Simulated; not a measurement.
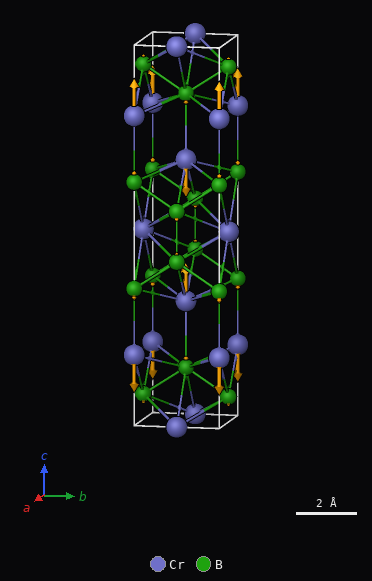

One vibrational mode of solid Cr3B4 at the zone centre. The orange arrows give the relative displacements of the atoms. The picture is a ball-and-stick view of the conventional cell (2 times the calculation's cell), seen slightly off an axis. Lengths and directions refer to the drawn axes.

Level of theory: DFT PBE, scalar-relativistic, plane waves, PAW. Set-up: plane-wave cutoff 420 eV; k-point mesh 18 × 18 × 18; occupations fermi dirac; smearing width 0.15 eV; no spin polarisation.

The frequencies depend somewhat on the k-mesh and the smearing.

Question: What mode is this, and where does it lie in the spectrum?

Answer: This is the A_g mode at 39.4 meV, optical level 6 of 18, counted from below, Raman-active by symmetry. The Cr (2d) atoms stay at rest; all motion is along c; atoms of one kind move against one another, with no net shift of any sublattice; the kinetic energy is shared as Cr 99 %, B 1 %.

Timing: the PBE phonon run behind this took 30 min (wall time) on 4 threads of AMD EPYC 7R43 (Zen 3), with a peak memory of 5.7 GiB. Launch command: `dft run input.yaml --threads 4 --pin off --max-ram 8192MiB --backend cpu --events-out ev --progress --plain --runs-dir out`. The host was shared, and the program was a development build.
